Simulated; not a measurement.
**AlNi: one change and its effect**

System: AlNi (8 atoms in the cell).
Method of run A: DFT PBE, scalar-relativistic, plane waves, PAW, no spin polarisation.

The structure derives from an entry of the Crystallography Open Database. Text and figures count atoms from 1; the logs count them from 0 in places.

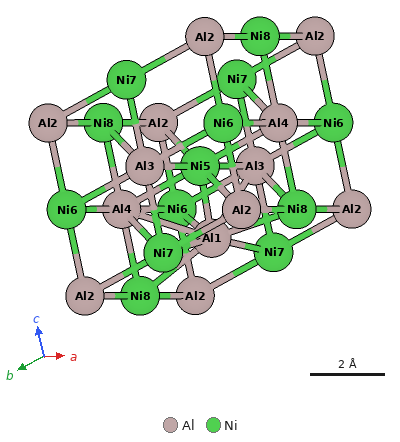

Fig. 1: The structure (ball-and-stick view of the cell of the calculation, seen at an oblique angle; atoms are numbered from 1 in the order of the input). Near neighbours in the crystal (not all of them lie inside the picture): Al has 2 Al at 2.59 Å and 6 Ni at 2.15 to 2.55 Å; Al has 8 Ni at 2.51 Å; Al has 1 Al at 2.59 Å and 8 Ni at 2.51 Å; Ni has 7 Al at 2.15 to 2.51 Å; Ni has 8 Al at 2.51 to 2.55 Å.

The input, run A:
```yaml
crystal:
  lattice:
    - [-2.8930835326, 2.8930835326, 2.8930835326]
    - [2.8930835326, -2.8930835326, 2.8930835326]
    - [2.8930835326, 2.8930835326, -2.8930835326]
  atoms:
    - { symbol: Al, position: [0.5549928904, 0.5549928904, 0.1099857809] }
    - { symbol: Al, position: [0.0, 0.0, 0.0] }
    - { symbol: Al, position: [0.0, 0.5, 0.5] }
    - { symbol: Al, position: [0.5, 0.0, 0.5] }
    - { symbol: Ni, position: [0.5, 0.5, 0.5] }
    - { symbol: Ni, position: [0.0, 0.0, 0.5] }
    - { symbol: Ni, position: [0.0, 0.5, 0.0] }
    - { symbol: Ni, position: [0.5, 0.0, 0.0] }
basis:
  ecutwfc: 420
kpoints:
  mp_grid: { grid: [14, 14, 14] }
hamiltonian:
  xc: pbe
scf:
  occupations: { method: gaussian, width: 0.15 }
output:
  forces: true
  stress: true
  eigenvalues: true
```

Command:
```bash
dft run input.yaml --threads 1 --pin off --max-ram 2560MiB --backend cpu --events-out ev --progress --plain --runs-dir out
```

Hardware: 1 thread of AMD EPYC (Zen 5), 32 GiB of memory available, shared host.

Output, shortened to warnings, some set-up lines, iterations and results (run A):
```
Basis set: ecut = 420 eV, 1865 PW (Γ), exchange–correlation on 72×72×72 points (8 copies of the dense FFT grid, shifted against one another)
Symmetry: 4 space group operations
k-points: 428 of 2744 (time reversal used)
Initial density: superposition of atomic densities (neutral atoms: chi_scale 0, normalization atom), corrected by the library's trained network
[...]
SCF iter   1: F=—  HF=-25513.225386 eV  |F-HF|=—  |Δ(HF+E_count)|=         —  Δρ=1.41e-3  dr2=8.63e-4  ethr=1.77e-3  ⟨swp⟩=8.2  Hψ=92103  notcnv=0  defer=56
SCF iter   2: F=—  HF=-25513.224696 eV  |F-HF|=—  |Δ(HF+E_count)|=   6.90e-4  Δρ=1.39e-3  dr2=1.26e-3  ethr=1.03e-6  ⟨swp⟩=2.2  Hψ=41502  notcnv=0  defer=57
SCF iter   3: F=—  HF=-25513.224652 eV  |F-HF|=—  |Δ(HF+E_count)|=   4.41e-5  Δρ=6.82e-4  dr2=3.73e-4  ethr=1.03e-6  ⟨swp⟩=1.4  Hψ=24038  notcnv=0  defer=57
SCF iter   4: F=—  HF=-25513.224637 eV  |F-HF|=—  |Δ(HF+E_count)|=   1.53e-5  Δρ=2.00e-4  dr2=2.47e-5  ethr=4.44e-7  ⟨swp⟩=2.1  Hψ=29904  notcnv=0  defer=57
SCF iter   5: F=—  HF=-25513.224691 eV  |F-HF|=—  |Δ(HF+E_count)|=   5.44e-5  Δρ=1.27e-4  dr2=9.55e-6  ethr=2.94e-8  ⟨swp⟩=2.1  Hψ=31954  notcnv=0  defer=57
SCF iter   6: F=—  HF=-25513.224690 eV  |F-HF|=—  |Δ(HF+E_count)|=   1.23e-6  Δρ=5.29e-5  dr2=1.81e-6  ethr=1.14e-8  ⟨swp⟩=1.0  Hψ=20943  notcnv=0  defer=57
SCF iter   7: F=—  HF=-25513.224690 eV  |F-HF|=—  |Δ(HF+E_count)|=   1.96e-7  Δρ=2.49e-5  dr2=4.15e-7  ethr=2.16e-9  ⟨swp⟩=1.0  Hψ=20946  notcnv=0  defer=57
SCF iter   8: F=-25513.224690 eV  HF=-25513.224690 eV  |F-HF|=6.12e-9  |Δ(HF+E_count)|=   5.84e-8  Δρ=3.61e-6  dr2=7.18e-9  ethr=1.19e-10  ⟨swp⟩=7.5  Hψ=99782  notcnv=0
SCF 1 converged in 8 iterations: F = -25513.224690 eV  dr2 = 7.18e-9
SCF converged after 8 iterations
Free energy (F): -25513.224690 eV
Harris-Foulkes:  -25513.224690 eV  (|F-HF|=6.12e-9)
Internal energy: -25513.189454 eV  (E = F + TS)
E sigma→0 (E₀):  -25513.207072 eV
Entropy (-TS):   -0.035236 eV (-4.405 meV/atom)
Fermi energy:    13.757204 eV
--- Per-component energies (eV) ---
  E_band       = -1363.531275
  E_kinetic    = 1244.935859
  E_local      = -17886.017248  (includes V_loc(G=0)·N_el)
  E_nonlocal   = 2592.867868
  E_hartree    = 7694.543522
  E_xc         = -504.899980
  E_vxc        = -562.173673  (∫ρ·V_xc dr)
  E_paw        = -8402.741971  (= ΣΔE_a)
  E_vpaw       = -2142.245449  (= ΣTr[D̂ρ^β])
  E_aug_tail   = 0.001947  (compensation charges beyond the density's cutoff)
  E_ewald      = -10251.879450
  E_smearing   = -0.035236  (= −TS)
  E_closure    = 0.000000  (closes the sum)
  Σ components = -25513.224690   (vs F -25513.224690, Δ=0.00e0)
--- Forces (eV/Å), atoms counted from 1 ---
  atom   1  Al    -3.19728601    -3.19728601     0.00000000
  atom   2  Al     0.05440255     0.05440255     0.00000000
  atom   3  Al     0.00197969     0.76521543     0.00000000
  atom   4  Al     0.76521543     0.00197969     0.00000000
  atom   5  Ni     1.15069507     1.15069507    -1.36960075
  atom   6  Ni     1.15069507     1.15069507     1.36960075
  atom   7  Ni     0.03714316     0.03714316     0.00000000
  atom   8  Ni     0.03714316     0.03714316     0.00000000
  max |Σ_I F_I| component: 1.19e-5 eV/Å
--- Stress (GPa, compression-positive) ---
        4.196481       2.482281       0.000000
        2.482281       4.196481       0.000000
        0.000000       0.000000       4.394605
  P = ⅓ Tr σ = 4.2625 GPa (42.625 kbar)
```

Run B used a changed input.

The two runs side by side:

| quantity | run A | run B |
| --- | --- | --- |
| outcome | converged | converged |
| free energy per atom (eV) | −3189.1531 | −3189.0473 |
| energy per atom, smearing taken to zero (eV) | −3189.1509 | −3189.0451 |
| gap on the mesh (eV) | 0.00 | 0.00 |
| pressure (GPa) | 4.26 | 7.76 |
| largest force (eV/Å) | 4.522 | 6.848 |
| SCF iterations | 8 | 8 |
| irreducible k-points | 428 | 428 |
| plane waves at Γ | 1865 | 1865 |
| wall time (shared host) | 58 s | 57 s |

Which change of the input explains these differences?

The change (lines with − go, lines with + come):
```diff
-    - { symbol: Al, position: [0.5549928904, 0.5549928904, 0.1099857809] }
+    - { symbol: Al, position: [0.4266761461, 0.4266761461, -0.1466477079] }
```

With the same functional and potentials, run B lies 105.8 meV per atom higher. The pressure goes from 4.26 to 7.76 GPa. The largest force goes from 4.522 to 6.848 eV/Å. The number of SCF iterations is the same.

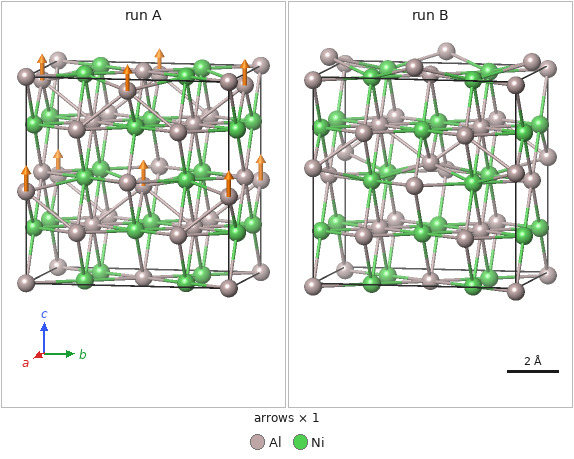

Fig. 2: The two input geometries at one scale (ball-and-stick view of the cell 4 times as large as that of the calculation, set on its symmetry axes, seen slightly off an axis). The orange arrows on the first give the shifts of the atoms relative to the cell, at true length. The atom that moves furthest is an Al atom (1.05 Å). Ni stays in place. The cell doesn't change. Among the contacts that change: Al–Ni 2.154 → 3.015 Å, Al–Ni 2.885 → 2.045 Å, Al–Al 2.594 → 3.344 Å, Al–Al 3.227 → 2.505 Å.

Output, shortened to warnings, some set-up lines, iterations and results (run B):
```
Basis set: ecut = 420 eV, 1865 PW (Γ), exchange–correlation on 72×72×72 points (8 copies of the dense FFT grid, shifted against one another)
Symmetry: 4 space group operations
k-points: 428 of 2744 (time reversal used)
Initial density: superposition of atomic densities (neutral atoms: chi_scale 0, normalization atom), corrected by the library's trained network
[...]
SCF iter   1: F=—  HF=-25512.379499 eV  |F-HF|=—  |Δ(HF+E_count)|=         —  Δρ=2.05e-3  dr2=2.42e-3  ethr=1.77e-3  ⟨swp⟩=8.1  Hψ=92054  notcnv=0  defer=53
SCF iter   2: F=—  HF=-25512.378673 eV  |F-HF|=—  |Δ(HF+E_count)|=   8.26e-4  Δρ=1.57e-3  dr2=1.77e-3  ethr=2.88e-6  ⟨swp⟩=2.0  Hψ=40486  notcnv=0  defer=52
SCF iter   3: F=—  HF=-25512.378557 eV  |F-HF|=—  |Δ(HF+E_count)|=   1.17e-4  Δρ=4.71e-4  dr2=2.62e-4  ethr=2.11e-6  ⟨swp⟩=2.4  Hψ=28552  notcnv=0  defer=52
SCF iter   4: F=—  HF=-25512.378504 eV  |F-HF|=—  |Δ(HF+E_count)|=   5.30e-5  Δρ=1.56e-4  dr2=3.42e-5  ethr=3.12e-7  ⟨swp⟩=2.1  Hψ=30728  notcnv=0  defer=52
SCF iter   5: F=—  HF=-25512.378523 eV  |F-HF|=—  |Δ(HF+E_count)|=   1.92e-5  Δρ=1.40e-4  dr2=1.26e-5  ethr=4.07e-8  ⟨swp⟩=2.0  Hψ=30984  notcnv=0  defer=52
SCF iter   6: F=—  HF=-25512.378521 eV  |F-HF|=—  |Δ(HF+E_count)|=   1.85e-6  Δρ=4.41e-5  dr2=1.42e-6  ethr=1.50e-8  ⟨swp⟩=2.4  Hψ=29335  notcnv=0  defer=52
SCF iter   7: F=—  HF=-25512.378521 eV  |F-HF|=—  |Δ(HF+E_count)|=   1.30e-7  Δρ=1.44e-5  dr2=1.58e-7  ethr=1.69e-9  ⟨swp⟩=2.7  Hψ=33827  notcnv=0  defer=52
SCF iter   8: F=-25512.378521 eV  HF=-25512.378521 eV  |F-HF|=5.03e-9  |Δ(HF+E_count)|=   2.52e-8  Δρ=2.61e-6  dr2=4.97e-9  ethr=1.19e-10  ⟨swp⟩=8.4  Hψ=88489  notcnv=0
SCF 1 converged in 8 iterations: F = -25512.378521 eV  dr2 = 4.97e-9
SCF converged after 8 iterations
Free energy (F): -25512.378521 eV
Harris-Foulkes:  -25512.378521 eV  (|F-HF|=5.03e-9)
Internal energy: -25512.343745 eV  (E = F + TS)
E sigma→0 (E₀):  -25512.361133 eV
Entropy (-TS):   -0.034776 eV (-4.347 meV/atom)
Fermi energy:    13.743132 eV
--- Per-component energies (eV) ---
  E_band       = -1366.374375
  E_kinetic    = 1246.993471
  E_local      = -17909.058926  (includes V_loc(G=0)·N_el)
  E_nonlocal   = 2594.693177
  E_hartree    = 7703.884955
  E_xc         = -505.318440
  E_vxc        = -562.676309  (∫ρ·V_xc dr)
  E_paw        = -8403.920410  (= ΣΔE_a)
  E_vpaw       = -2144.105081  (= ΣTr[D̂ρ^β])
  E_aug_tail   = 0.001948  (compensation charges beyond the density's cutoff)
  E_ewald      = -10239.619519
  E_smearing   = -0.034776  (= −TS)
  E_closure    = -0.000000  (closes the sum)
  Σ components = -25512.378521   (vs F -25512.378521, Δ=0.00e0)
--- Forces (eV/Å), atoms counted from 1 ---
  atom   1  Al     4.84192455     4.84192455     0.00000000
  atom   2  Al    -0.07211710    -0.07211710     0.00000000
  atom   3  Al     0.05519064    -1.13249397     0.00000000
  atom   4  Al    -1.13249397     0.05519064     0.00000000
  atom   5  Ni    -1.77989102    -1.77989102     2.36547892
  atom   6  Ni    -1.77989102    -1.77989102    -2.36547892
  atom   7  Ni    -0.06635482    -0.06635482     0.00000000
  atom   8  Ni    -0.06635482    -0.06635482     0.00000000
  max |Σ_I F_I| component: 1.24e-5 eV/Å
--- Stress (GPa, compression-positive) ---
        7.199586       3.813337       0.000000
        3.813337       7.199586       0.000000
        0.000000       0.000000       8.875600
  P = ⅓ Tr σ = 7.7583 GPa (77.583 kbar)
```

For both runs: The run has no spin polarisation, so a magnetic state may lie lower. For run B: The cell is under a pressure of 7.8 GPa at this level, so it is not at its equilibrium volume.
